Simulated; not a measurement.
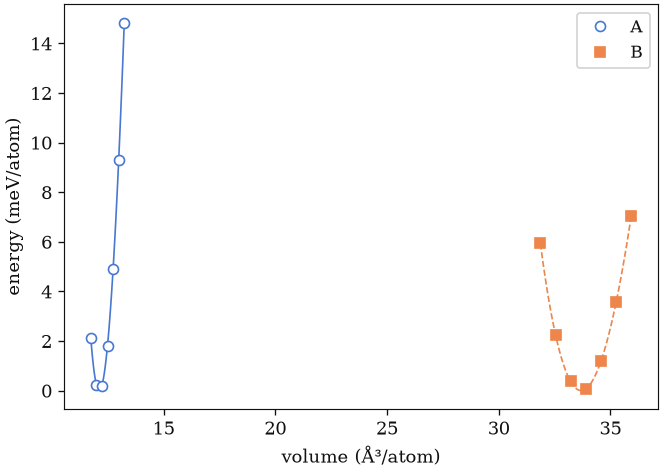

The figure compares two calculations of the energy against volume, each curve from its own zero. The first is for NaI, space group Fm-3m (No. 225).

The cell holds 2 atoms.

Computed with an electronic-structure code: all-electron LAPW DFT, no spin polarisation; energies at scaled volumes of the given cell, shape and fractions fixed, counted from the fit's minimum, third-order Birch-Murnaghan fit. Level: r2SCAN.

```
         setting                                   value
          k mesh                                   7×7×7
     occupations                             Fermi–Dirac
  smearing width                                 0.05 eV
      potentials  all electron LAPW, scalar relativistic
program settings               basis error eV/atom 0.001
```

In the second, I is replaced by F on all its sites, which gives NaF in the same structure. The second calculation uses k mesh 10×10×10.

**Which of A and B is the second calculation, and what did the change do?**

A. The equilibrium volume falls from 33.69 to 12.12 Å³/atom (−64 %) and the bulk modulus rises from 17.2 to 54.3 GPa (+216 %).

V0 and the bulk modulus come from third-order Birch–Murnaghan fits.

Time and hardware: of two timed runs behind this (r2SCAN equation of state; inputs of 2 atoms), the shorter took 28 s of wall time and the longer 41 s, on one thread of Arm Neoverse V2 or Intel Xeon Platinum 8259CL (Skylake/Cascade Lake). The hosts were shared with other jobs. The program was a development build.
